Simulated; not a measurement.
# Energy of ZnO along a strain of the cell

System: ZnO (Cmcm, 4 atoms in the cell).
Method: DFT PBE+D3(BJ), scalar-relativistic, plane waves, PAW, no spin polarisation.

The 9 runs differ only in the geometry, by a strain of the cell at fixed fractional positions. Against run 5, the strain is εxx = −0.99 η and εyy = η. The structure derives from a Materials Project entry.

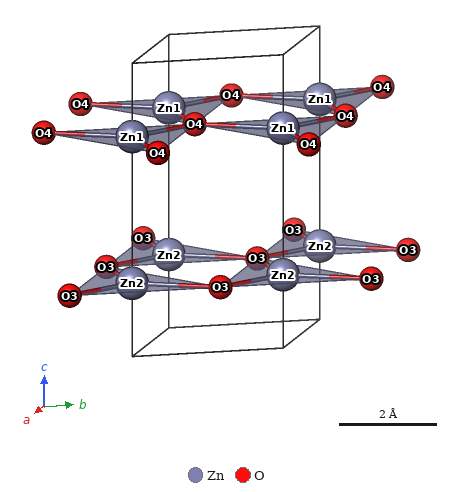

Figure 1. The structure of run 5 (polyhedral view of the cell of the calculation, seen slightly off an axis; polyhedra are completed across the faces of the cell; atoms are numbered from 1 in the order of the input).

## Input of run 5
```yaml
crystal:
  lattice:
    - [3.2826065253, 0.0, 0.0]
    - [-1.6413032626, 2.814533869, 0.0]
    - [0.0, 0.0, 6.1688483439]
  atoms:
    - { symbol: Zn, position: [0.0, 0.0, 0.75] }
    - { symbol: Zn, position: [0.0, 0.0, 0.25] }
    - { symbol: O, position: [0.3333333333, 0.6666666667, 0.25] }
    - { symbol: O, position: [0.6666666667, 0.3333333333, 0.75] }
basis:
  ecutwfc: 420
kpoints:
  mp_grid: { grid: [12, 12, 6] }
hamiltonian:
  xc: pbe
  dispersion: d3bj
scf:
  occupations: { method: gaussian, width: 0.05 }
output:
  forces: true
  stress: true
  eigenvalues: true
```

Command:
```bash
dft run input.yaml --threads 1 --pin off --max-ram 2560MiB --backend cpu --events-out ev --progress --plain --runs-dir out
```

Lattice vectors (Å) and fractional positions of run 5:
```
   3.282607    0.000000    0.000000
  -1.641303    2.814534    0.000000
   0.000000    0.000000    6.168848
Zn  0.000000  0.000000  0.750000
Zn  0.000000  0.000000  0.250000
O   0.333333  0.666667  0.250000
O   0.666667  0.333333  0.750000
```

Run 3 differs from it as follows:
```diff
-    - [3.2826065253, 0.0, 0.0]
-    - [-1.6413032626, 2.814533869, 0.0]
+    - [3.3152692768, 0.0, 0.0]
+    - [-1.6576346384, 2.7862470964, 0.0]
```

## Results, with one run withheld

| run | strain parameter η (%) | free energy per atom, from the lowest run given (meV) | pressure (GPa) | gap on the mesh (eV) |
| --- | --- | --- | --- | --- |
| 1 | −1.5075 | 8.18 | 0.25 | 0.64 |
| 2 | −1.2563 | 6.12 | 0.19 | 0.65 |
| 3 | −1.0050 | ? | ? | ? |
| 4 | −0.5025 | 1.63 | 0.05 | 0.67 |
| 5 | 0.0000 | 0.00 | 0.01 | 0.68 |
| 6 | 1.0050 | 0.00 | 0.01 | 0.68 |
| 7 | 1.5075 | 1.58 | 0.05 | 0.67 |
| 8 | 2.0101 | 4.21 | 0.13 | 0.65 |
| 9 | 2.5126 | 7.87 | 0.23 | 0.63 |

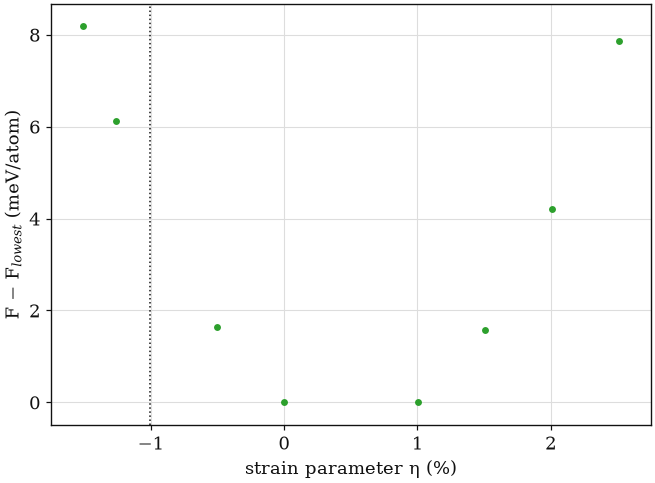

Figure 2. Free energy per atom of the runs given; the dotted line marks run 3.

Fit the runs given and predict run 3.

A cubic polynomial in the coordinate, fitted to the 8 runs given, misses them by under 0.01 meV per atom. With x = η − 0.4711, it reads F = −0.53296 − 0.13688 x + 2.12 x² − 0.01815 x³ (meV per atom). At run 3 it gives 4.35 meV per atom, and the run itself gives 4.35. The fit has its minimum at η = 0.5034 %. The gap on the mesh lies between 0.63 eV (run 9) and 0.68 eV (run 5); run 3 has 0.66 eV. These are gaps of this functional on this mesh, which can miss the band edges; they aren't the measured gap.

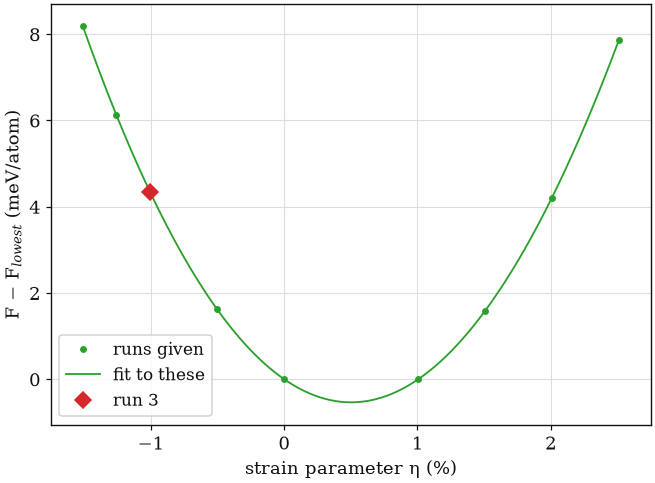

Figure 3. The fit and the withheld run.

## Output, shortened to warnings, some set-up lines, iterations and results (run 3)
```
Basis set: ecut = 420 eV, 1125 PW (Γ), exchange–correlation on 48×48×90 points (8 copies of the dense FFT grid, shifted against one another)
Symmetry: 8 space group operations
k-points: 172 of 864
Initial density: superposition of atomic densities (neutral atoms: chi_scale 0, normalization atom), corrected by the library's trained network
[...]
SCF iter   1: F=—  HF=-7773.487309 eV  |F-HF|=—  |Δ(HF+E_count)|=         —  Δρ=4.06e-3  dr2=6.87e-3  ethr=1.77e-3  ⟨swp⟩=5.9  Hψ=16339  notcnv=0
SCF iter   2: F=—  HF=-7773.487353 eV  |F-HF|=—  |Δ(HF+E_count)|=   4.41e-5  Δρ=1.35e-3  dr2=3.80e-4  ethr=1.91e-5  ⟨swp⟩=2.0  Hψ=8703  notcnv=0
SCF iter   3: F=—  HF=-7773.487161 eV  |F-HF|=—  |Δ(HF+E_count)|=   1.91e-4  Δρ=9.32e-4  dr2=3.24e-4  ethr=1.06e-6  ⟨swp⟩=2.0  Hψ=6536  notcnv=0
SCF iter   4: F=—  HF=-7773.487131 eV  |F-HF|=—  |Δ(HF+E_count)|=   3.02e-5  Δρ=3.57e-4  dr2=8.02e-5  ethr=9.00e-7  ⟨swp⟩=2.9  Hψ=7201  notcnv=0
SCF iter   5: F=—  HF=-7773.487228 eV  |F-HF|=—  |Δ(HF+E_count)|=   9.65e-5  Δρ=1.21e-4  dr2=9.55e-6  ethr=2.23e-7  ⟨swp⟩=2.4  Hψ=6623  notcnv=0
SCF iter   6: F=—  HF=-7773.487233 eV  |F-HF|=—  |Δ(HF+E_count)|=   5.25e-6  Δρ=5.03e-5  dr2=1.66e-6  ethr=2.65e-8  ⟨swp⟩=2.5  Hψ=6931  notcnv=0
SCF iter   7: F=—  HF=-7773.487233 eV  |F-HF|=—  |Δ(HF+E_count)|=   1.26e-7  Δρ=1.41e-5  dr2=1.01e-7  ethr=4.60e-9  ⟨swp⟩=2.4  Hψ=6500  notcnv=0
SCF iter   8: F=-7773.487233 eV  HF=-7773.487233 eV  |F-HF|=2.31e-9  |Δ(HF+E_count)|=   9.66e-8  Δρ=2.07e-6  dr2=2.51e-9  ethr=2.78e-10  ⟨swp⟩=4.6  Hψ=14535  notcnv=0
SCF 1 converged in 8 iterations: F = -7773.487233 eV  dr2 = 2.51e-9
SCF converged after 8 iterations
Free energy (F): -7773.487233 eV
Harris-Foulkes:  -7773.487233 eV  (|F-HF|=2.31e-9)
Internal energy: -7773.487233 eV  (E = F + TS)
E sigma→0 (E₀):  -7773.487233 eV
Fermi energy:    5.445970 eV
--- Per-component energies (eV) ---
  E_band       = -16.342477
  E_kinetic    = 609.274049
  E_local      = -4462.424611  (includes V_loc(G=0)·N_el)
  E_nonlocal   = 1330.863939
  E_hartree    = 1833.109467
  E_xc         = -419.367192
  E_vxc        = -288.846108  (∫ρ·V_xc dr)
  E_paw        = -3975.866152  (= ΣΔE_a)
  E_vpaw       = -871.432435  (= ΣTr[D̂ρ^β])
  E_aug_tail   = 0.004210  (compensation charges beyond the density's cutoff)
  E_ewald      = -2688.331756
  E_disp       = -0.749186  (pairwise vdW)
  E_smearing   = -0.000000  (= −TS)
  E_closure    = -0.000000  (closes the sum)
  Σ components = -7773.487233   (vs F -7773.487233, Δ=0.00e0)
--- Forces (eV/Å), atoms counted from 1 ---
  atom   1  Zn     0.00000000     0.41748094     0.00000000
  atom   2  Zn     0.00000000    -0.41748094     0.00000000
  atom   3  O      0.00000000     0.39424702     0.00000000
  atom   4  O      0.00000000    -0.39424702     0.00000000
  max |Σ_I F_I| component: 5.55e-17 eV/Å
--- Stress (GPa, compression-positive) ---
       -3.467539       0.000000       0.000000
        0.000000       3.900297       0.000000
        0.000000       0.000000      -0.030908
  P = ⅓ Tr σ = 0.1339 GPa (1.339 kbar)
```

Cost: 9 timed runs behind this (PBE+D3(BJ) single point; inputs of 4 atoms) took 3.7 to 3.9 s of wall time each (median 3.8 s), on one thread of AMD EPYC 9R45 (Zen 5). The hosts were shared, and the program was a development build.
